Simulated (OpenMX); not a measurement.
**Os: 7 runs along one coordinate**

System: Os (P6₃/mmc, 2 atoms in the cell).
Method: Kohn-Sham DFT of a periodic cell, LDA, OpenMX 2013 LDA set, no spin polarisation (OpenMX 3.8.5).

The 7 runs differ only in the geometry, by an even scaling of the cell at fixed fractional positions. The structure derives from an entry of the Crystallography Open Database.

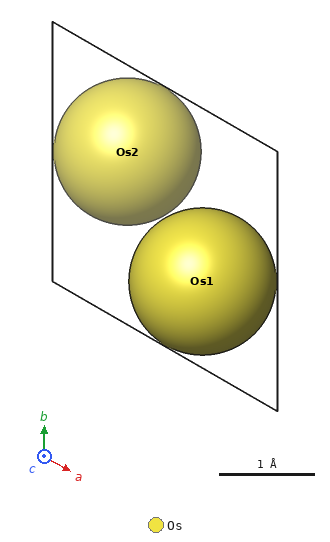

Figure 1. The structure of run 4 (spheres-only view of the cell of the calculation, along the c axis; atoms are numbered from 1 in the order of the input). An atom can appear more than once, as a periodic image.

### Input of run 4
```
System.CurrrentDirectory             ./
System.Name                          Os
DATA.PATH                            ./DFT_DATA13
level.of.stdout                      1
level.of.fileout                     0
Species.Number                       1
<Definition.of.Atomic.Species
  Os  Os7.0-s3p2d2f1         Os_CA13
Definition.of.Atomic.Species>

Atoms.Number                         2
Atoms.SpeciesAndCoordinates.Unit     FRAC
<Atoms.SpeciesAndCoordinates
    1  Os    0.6666666667    0.3333333333    0.7500000000   7.000  7.000
    2  Os    0.3333333333    0.6666666667    0.2500000000   7.000  7.000
Atoms.SpeciesAndCoordinates>

Atoms.UnitVectors.Unit               Ang
<Atoms.UnitVectors
     2.7341000000    0.0000000000    0.0000000000
    -1.3670500000    2.3678000565    0.0000000000
     0.0000000000    0.0000000000    4.3197000000
Atoms.UnitVectors>

scf.XcType                           LDA
scf.SpinPolarization                 off
scf.ElectronicTemperature            580.226
scf.energycutoff                     400.0
scf.maxIter                          100
scf.EigenvalueSolver                 band
scf.Kgrid                            11 11 7
scf.Mixing.Type                      rmm-diisk
scf.Init.Mixing.Weight               0.05
scf.Min.Mixing.Weight                0.001
scf.Max.Mixing.Weight                0.3
scf.Mixing.History                   25
scf.Mixing.StartPulay                8
scf.criterion                        1.0e-8
scf.stress.tensor                    on
MD.Type                              nomd
Band.dispersion                      on
Band.Nkpath                          9
<Band.kpath
   11   0.000000  0.000000  0.000000    0.500000  0.000000  0.000000  G M
    6   0.500000  0.000000  0.000000    0.333333  0.333333  0.000000  M K
   13   0.333333  0.333333  0.000000    0.000000  0.000000  0.000000  K G
    6   0.000000  0.000000  0.000000    0.000000  0.000000  0.500000  G A
   11   0.000000  0.000000  0.500000    0.500000  0.000000  0.500000  A L
    6   0.500000  0.000000  0.500000    0.333333  0.333333  0.500000  L H
   13   0.333333  0.333333  0.500000    0.000000  0.000000  0.500000  H A
    6   0.500000  0.000000  0.500000    0.500000  0.000000  0.000000  L M
    6   0.333333  0.333333  0.000000    0.333333  0.333333  0.500000  K H
Band.kpath>
```

Command:
```bash
openmx Os.dat -nt 1 > Os.std
```

Lattice vectors (Å) and fractional positions of run 4:
```
   2.734100    0.000000    0.000000
  -1.367050    2.367800    0.000000
   0.000000    0.000000    4.319700
Os  0.666667  0.333333  0.750000
Os  0.333333  0.666667  0.250000
```

Run 5 has the same physical settings and fractional positions; its lattice vectors (Å) are:
```
   2.752207    0.000000    0.000000
  -1.376104    2.383481    0.000000
   0.000000    0.000000    4.348308
```

### Results, with one run withheld

```csv
run,volume per atom (Å³),"free energy per atom, from the lowest run given (meV)"
1,13.143,46.70
2,13.423,14.17
3,13.703,0.00
4,13.982,2.37
5,14.262,?
6,14.542,49.88
7,14.821,91.71
```

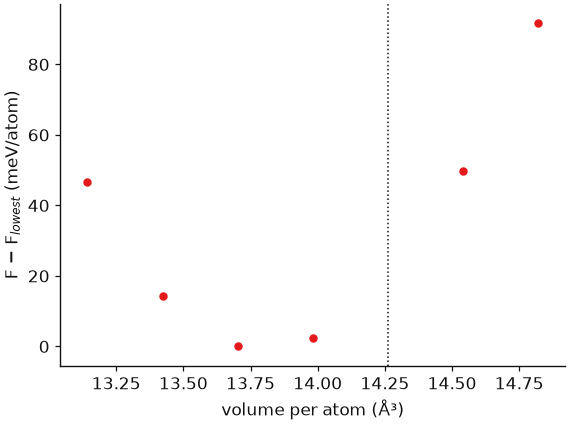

Figure 2. Free energy per atom of the runs given; the dotted line marks run 5.

What should run 5 give?

A cubic polynomial in V^(−2/3) (the Birch–Murnaghan form), fitted to the 6 runs given, misses them by at most 0.05 meV per atom. With x = V^(−2/3) − 0.17285 Å⁻², it reads F = 0.44471 − 2790.8 x + 1.4284e+06 x² + 2.4193e+06 x³ (meV per atom). At run 5 it gives 19.53 meV per atom, and the run itself gives 19.68. The fit has its minimum at 13.799 Å³ per atom, where V d²F/dV² gives 448 GPa. Cell shape and fractional positions are held, so this is the stiffness under even scaling; the relaxed bulk modulus wasn't computed.

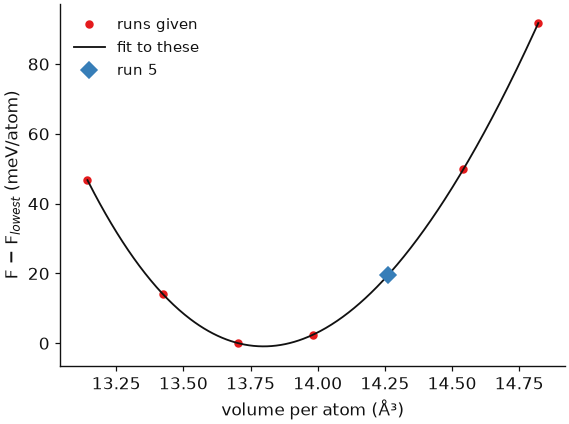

Figure 3. The fit and the withheld run.

### Some lines of the output (run 5)
```
[...]
  Cell_Volume =    192.490671259301 (Bohr^3)
        Total energy (Hartree) at MD = 1
   kloop=0
   kloop=1
   kloop=423
```

Notes: Spin–orbit coupling is left out, which matters for Os. With a small basis of atomic orbitals these values can differ much from converged plane-wave results.

Wall-clock times with 2 atoms in the input: LDA single point (6 runs), 6.2 to 6.7 min each; LDA band structure, 8.4 min. They ran on one thread of Intel Xeon Platinum 8488C (Sapphire Rapids). Each time covers all that its run computed. The hosts were shared with other jobs.
